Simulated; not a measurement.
## Single-point calculation, with input and output: Ge2H (part 2 of 2)

Ge2H (slab, 24 atoms in the cell); DFT PBE+D3(BJ), scalar-relativistic, plane waves, PAW, no spin polarisation; cutoff 420 eV, 3×3×1 k-mesh, Gaussian smearing of 0.1 eV. The structure derives from an entry of the Crystallography Open Database. It belongs to a series of runs on one base structure; here: the slab at its places in the relaxed adsorbed structure.

Geometry of the input (Å; fractional positions):
```
8.0601  0.0000  0.0000
-4.0301  6.9803  0.0000
0.0000  0.0000  28.4142
Ge 0.6667  0.3333  0.3354
Ge 0.6667  0.8333  0.3354
Ge 0.1667  0.3333  0.3354
Ge 0.1667  0.8333  0.3354
Ge 0.5000  0.5000  0.3643
Ge 0.5000  0.0000  0.3643
Ge 0.0000  0.5000  0.3643
Ge 0.0000  0.0000  0.3643
Ge -0.0016  0.4983  0.4508
Ge -0.0003  -0.0008  0.4505
Ge 0.5001  0.5012  0.4503
Ge 0.4982  -0.0007  0.4504
Ge 0.8327  0.6661  0.4784
Ge 0.8312  0.1639  0.4780
Ge 0.3321  0.6662  0.4781
Ge 0.3335  0.1684  0.4779
H  0.6664  0.3331  0.2807
H  0.6670  0.8342  0.2807
H  0.1663  0.3331  0.2807
H  0.1657  0.8320  0.2807
H  0.8311  0.6663  0.5331
H  0.8280  0.1584  0.5327
H  0.3351  0.6671  0.5327
H  0.3359  0.1726  0.5326
```

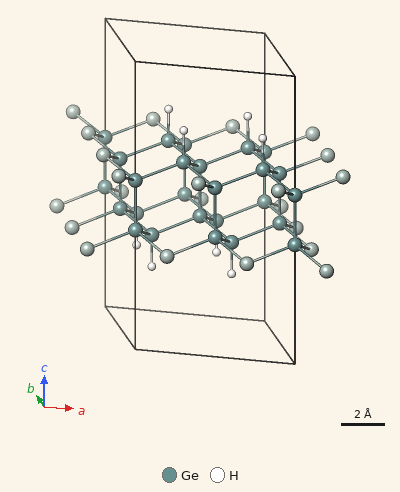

**Figure 1.** The structure as given in the input (ball-and-stick view of the cell of the calculation, with the vacuum cut short, seen slightly off an axis; neighbours outside the cell are drawn fainter). An atom can appear more than once, as a periodic image.

## Output, continued
```
  k-point 1: bands = ["-26.0248", "-26.0241", "-26.0090", "-25.9997", "-25.9975", "-25.9967", "-25.9933", "-25.9905", "-25.9610", "-25.9603", "-25.9579", "-25.9531", "-25.9457", "-25.9455", "-25.9339", "-25.9273", "-25.9242", "-25.9192", "-25.9027", "-25.9016", "-25.8987", "-25.8965", "-25.8919", "-25.8897", "-25.8892", "-25.8787", "-25.8610", "-25.8607", "-25.8547", "-25.8418", "-25.8405", "-25.8399", "-25.8339", "-25.8300", "-25.8295", "-25.8259", "-25.8251", "-25.8085", "-25.8065", "-25.8061", "-25.7982", "-25.7961", "-25.7911", "-25.7892", "-25.7795", "-25.7776", "-25.7768", "-25.7711", "-25.7669", "-25.7651", "-25.7615", "-25.7590", "-25.7548", "-25.7521", "-25.7386", "-25.7311", "-25.7273", "-25.7271", "-25.7204", "-25.7198", "-25.7171", "-25.7138", "-25.7099", "-25.7021", "-25.6946", "-25.6893", "-25.6866", "-25.6859", "-25.6827", "-25.6821", "-25.6796", "-25.6773", "-25.6413", "-25.6402", "-25.6390", "-25.6359", "-25.6343", "-25.6315", "-25.6206", "-25.6202", "-13.2009", "-12.3807", "-12.2276", "-11.6645", "-11.6626", "-11.4415", "-10.8192", "-10.8155", "-9.6603", "-9.6554", "-8.9984", "-8.4439", "-8.3998", "-8.3955", "-7.5959", "-6.6278", "-5.6467", "-5.6411", "-5.6129", "-4.9936", "-4.9872", "-4.8791", "-4.6802", "-4.6771", "-4.3507", "-3.9995", "-3.9952", "-3.6092", "-3.5673", "-3.5581", "-3.5551", "-3.5206", "-3.2035", "-2.8283", "-2.7026", "-2.0033", "-0.0098", "0.1564", "0.4357", "0.5665", "1.0605", "1.0710", "1.2391", "1.2469", "1.4330", "1.5804", "1.7066", "1.7118", "2.2298", "2.3859", "2.3882", "2.4882", "2.5595", "2.6114", "2.9953", "3.0005", "3.0420", "3.1007", "3.1801", "3.4734"]
  k-point 2: bands = ["-26.0249", "-26.0243", "-26.0085", "-25.9996", "-25.9980", "-25.9970", "-25.9924", "-25.9909", "-25.9611", "-25.9598", "-25.9584", "-25.9532", "-25.9457", "-25.9456", "-25.9336", "-25.9276", "-25.9241", "-25.9193", "-25.9027", "-25.9013", "-25.8987", "-25.8963", "-25.8920", "-25.8898", "-25.8891", "-25.8787", "-25.8611", "-25.8607", "-25.8545", "-25.8424", "-25.8408", "-25.8391", "-25.8337", "-25.8301", "-25.8298", "-25.8255", "-25.8252", "-25.8088", "-25.8064", "-25.8055", "-25.7976", "-25.7972", "-25.7910", "-25.7891", "-25.7789", "-25.7785", "-25.7769", "-25.7706", "-25.7673", "-25.7651", "-25.7608", "-25.7595", "-25.7543", "-25.7528", "-25.7384", "-25.7308", "-25.7275", "-25.7271", "-25.7204", "-25.7201", "-25.7167", "-25.7141", "-25.7100", "-25.7022", "-25.6947", "-25.6886", "-25.6871", "-25.6860", "-25.6826", "-25.6820", "-25.6795", "-25.6772", "-25.6415", "-25.6401", "-25.6389", "-25.6359", "-25.6344", "-25.6316", "-25.6204", "-25.6202", "-13.2008", "-12.3800", "-12.2276", "-11.6699", "-11.6593", "-11.4418", "-10.8200", "-10.8138", "-9.6578", "-9.6536", "-9.0004", "-8.4442", "-8.4066", "-8.3919", "-7.5938", "-6.6275", "-5.6440", "-5.6383", "-5.6174", "-4.9973", "-4.9855", "-4.8786", "-4.6796", "-4.6782", "-4.3530", "-4.0016", "-3.9987", "-3.6086", "-3.5679", "-3.5598", "-3.5468", "-3.5200", "-3.2025", "-2.8267", "-2.7024", "-2.0036", "-0.0101", "0.1554", "0.4337", "0.5674", "1.0550", "1.0609", "1.2472", "1.2513", "1.4391", "1.5873", "1.7027", "1.7158", "2.2268", "2.3817", "2.3953", "2.4790", "2.5589", "2.6076", "2.9939", "3.0064", "3.0431", "3.0996", "3.1765", "3.4722"]
  k-point 4: bands = ["-26.0252", "-26.0240", "-26.0082", "-25.9996", "-25.9984", "-25.9967", "-25.9919", "-25.9916", "-25.9611", "-25.9593", "-25.9588", "-25.9531", "-25.9459", "-25.9454", "-25.9334", "-25.9279", "-25.9238", "-25.9194", "-25.9027", "-25.9018", "-25.8983", "-25.8961", "-25.8925", "-25.8898", "-25.8888", "-25.8791", "-25.8609", "-25.8606", "-25.8546", "-25.8425", "-25.8404", "-25.8394", "-25.8338", "-25.8301", "-25.8297", "-25.8258", "-25.8249", "-25.8090", "-25.8065", "-25.8057", "-25.7984", "-25.7964", "-25.7909", "-25.7890", "-25.7799", "-25.7776", "-25.7765", "-25.7708", "-25.7674", "-25.7654", "-25.7603", "-25.7595", "-25.7537", "-25.7529", "-25.7385", "-25.7311", "-25.7278", "-25.7271", "-25.7208", "-25.7199", "-25.7163", "-25.7141", "-25.7099", "-25.7022", "-25.6946", "-25.6882", "-25.6877", "-25.6859", "-25.6834", "-25.6813", "-25.6787", "-25.6781", "-25.6413", "-25.6401", "-25.6385", "-25.6362", "-25.6344", "-25.6317", "-25.6205", "-25.6201", "-13.2009", "-12.3807", "-12.2276", "-11.6684", "-11.6588", "-11.4415", "-10.8203", "-10.8142", "-9.6595", "-9.6560", "-8.9986", "-8.4440", "-8.4044", "-8.3911", "-7.5958", "-6.6279", "-5.6460", "-5.6407", "-5.6141", "-4.9955", "-4.9844", "-4.8798", "-4.6803", "-4.6769", "-4.3507", "-3.9996", "-3.9955", "-3.6083", "-3.5689", "-3.5622", "-3.5492", "-3.5210", "-3.2037", "-2.8283", "-2.7025", "-2.0033", "-0.0102", "0.1561", "0.4350", "0.5667", "1.0596", "1.0694", "1.2378", "1.2524", "1.4310", "1.5824", "1.7047", "1.7129", "2.2290", "2.3814", "2.3953", "2.4856", "2.5597", "2.6117", "2.9927", "3.0042", "3.0419", "3.0994", "3.1796", "3.4734"]
```

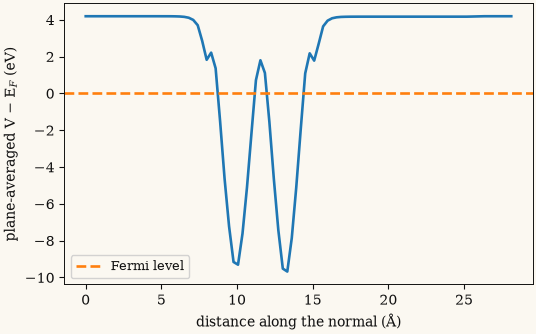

**Figure 2.** Plane average of the electrostatic potential energy of an electron across the cell, from the Fermi level. The vacuum level lies 4.17 eV above the Fermi level on the upper side and 4.19 eV on the lower.

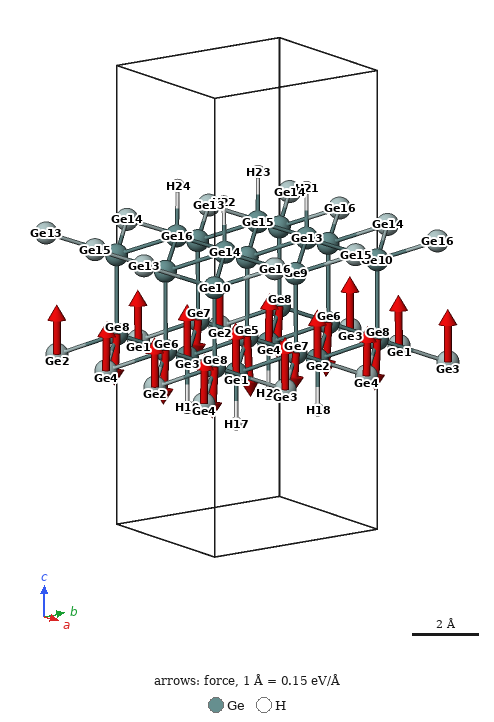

**Figure 3.** Forces on the atoms as red arrows (ball-and-stick view of the cell of the calculation, with the vacuum cut short, seen slightly off an axis; neighbours outside the cell are drawn fainter; atoms are numbered from 1 in the order of the input); the smallest are left out. The largest act on Ge5 (0.28 eV/Å); Ge6 (0.25 eV/Å); Ge3 (0.25 eV/Å); Ge1, Ge8 (0.24 eV/Å), among others. The geometry is not a stationary point of this energy.

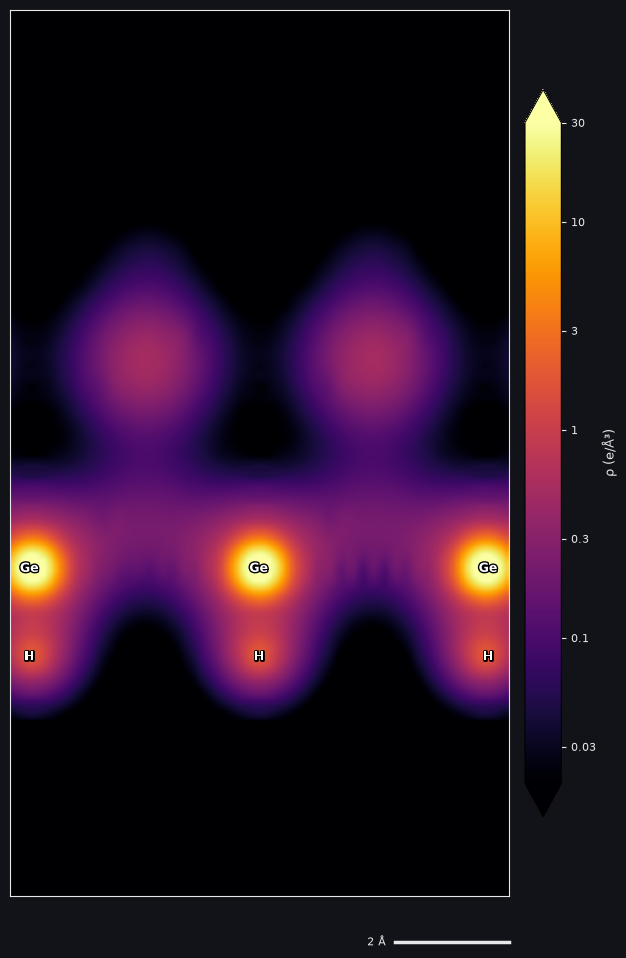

**Figure 4.** Valence electron density on the (100) plane of the calculation cell, a cut from vacuum to vacuum. Atoms in the plane: Ge and H. Ge–H (1.55 Å): ρ is about 0.98 e/Å³ halfway, with its minimum of 0.86 e/Å³ about 0.9 Å from Ge. The density dies away to nearly zero in the vacuum. In a PAW calculation such maps are meaningful between the atoms, not at the nuclei.

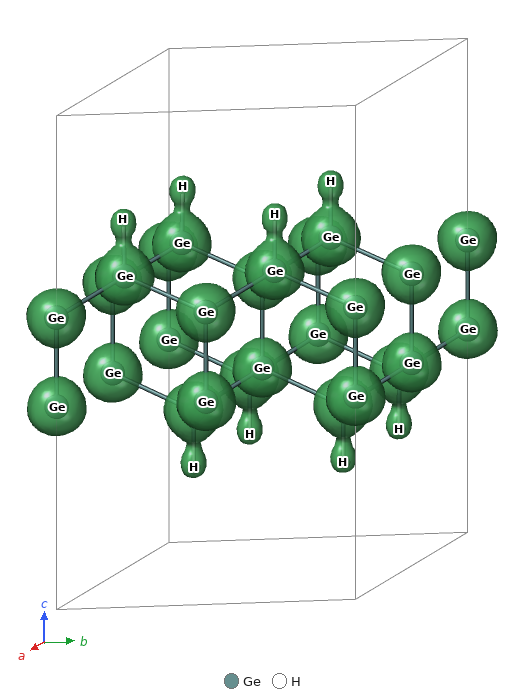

**Figure 5.** Isosurface of the valence charge density (pseudo) at 0.8 e/Å³ (green), seen slightly off an axis. Sticks mark near contacts. At this value the density breaks into separate islands; it holds about 70 % of the electrons treated as valence (semicore included). It is pinched off along the Ge–Ge (2.44 Å) contacts. On the grid the lowest density along these lines, outside the cores, is 0.91 e/Å³ (Ge–H, 1.55 Å) and 0.51 e/Å³ (Ge–Ge, 2.44 Å).

## Summary

```tsv
quantity	value
outcome	converged
electrons treated	232
free energy	−68848.1408 eV
vacuum level above the Fermi level, top face	4.17 eV
vacuum level above the Fermi level, bottom face	4.19 eV
Fermi energy	−1.193 eV
gap on the k-point mesh	0.68 eV
vacuum level above the Fermi level (upper face)	4.17 eV
largest force (length of the vector)	0.282 eV/Å
hardware	4 threads of Arm Neoverse V2, 24 GiB of memory available, shared host
wall time	38 s (CPU time 2.5 min)
peak memory	4.1 GiB
```
